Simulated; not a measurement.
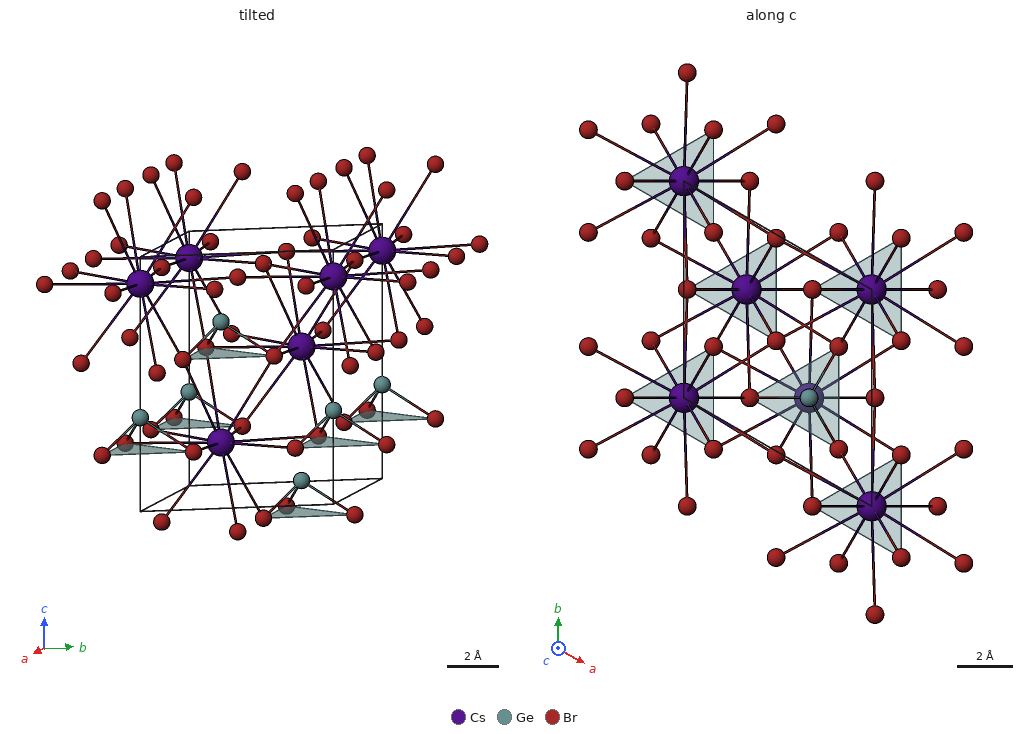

The image is a polyhedral drawing of a crystal, viewed slightly off an axis and along the c axis. The frame is the conventional unit cell; atoms at its boundary are shown with their periodic copies. A few atoms beyond the faces are included.

CsGeBr$_{3}$, space group R3m (No. 160), a = 7.957 Å, b = 7.957 Å, c = 10.178 Å, α = 90.00°, β = 90.00°, γ = 120.00°. The model was built from a structure listed in the Materials Project. Earlier steps of the study, as a rule a relaxation of our own, may have changed the cell and positions, so they can lie some per cent off the listed ones. A calculation with the program used it as input.

This one geometry was computed with an electronic-structure code (DFT, plane waves, PAW) at six levels of theory: PBE with spin-orbit coupling, LDA, LC-wPBE, HSE06, PBE and r2SCAN. It was relaxed beforehand with r2SCAN.

Which level gives the highest pressure at this volume, and what does that say about its equilibrium volume?

Highest: PBE with spin-orbit coupling (0.8 GPa) and PBE (0.8 GPa), which points to the largest equilibrium volume. Lowest, with the smallest volume: LDA (-1.8 GPa). Levels within 0.5 GPa of each other can't be told apart.

How does the band gap change with the level of theory?

LDA: a gap of 1.27 eV, direct; PBE with spin-orbit coupling: a gap of 1.33 eV, direct; PBE: a gap of 1.37 eV, direct; r2SCAN: a gap of 1.66 eV, direct; HSE06: a gap of 2.00 eV, direct; LC-wPBE: a gap of 6.32 eV, direct.

Collect the results in a table.

| level | cutoff (eV) | k-mesh of the run's cell | gap (eV) | pressure (GPa) |
| --- | --- | --- | --- | --- |
| PBE with spin-orbit coupling | 420 | 4×4×4 | 1.33 | 0.8 |
| LDA | 420 | 4×4×4 | 1.27 | -1.8 |
| LC-wPBE | 420 | 4×4×4 | 6.32 | -0.3 |
| HSE06 | 420 | 4×4×4 | 2.00 | 0.3 |
| PBE | 420 | 4×4×4 | 1.37 | 0.8 |
| r2SCAN | 500 | 4×4×4 | 1.66 | 0.0 |

Gaps are taken on the k-mesh, the band path or extra points of each run.

Time and hardware: 6 timed runs behind this (inputs of 5 atoms) took 2.9 s to 2.4 min of wall time each (median 11 s), on 4 threads of Intel Xeon Platinum 8488C (Sapphire Rapids). Among them: LDA single point, 2.9 s; PBE band structure, 4.7 s; r2SCAN single point, 5.5 s; LC-wPBE single point, 2 min; HSE06 single point, 2.4 min. Launch command: `dft run input.yaml --threads 4 --pin off --max-ram 5529MiB --backend cpu --events-out ev --progress --plain --runs-dir out`. The times give a sense of scale, and aren't a controlled comparison. The hosts were shared, and the program was a development build.
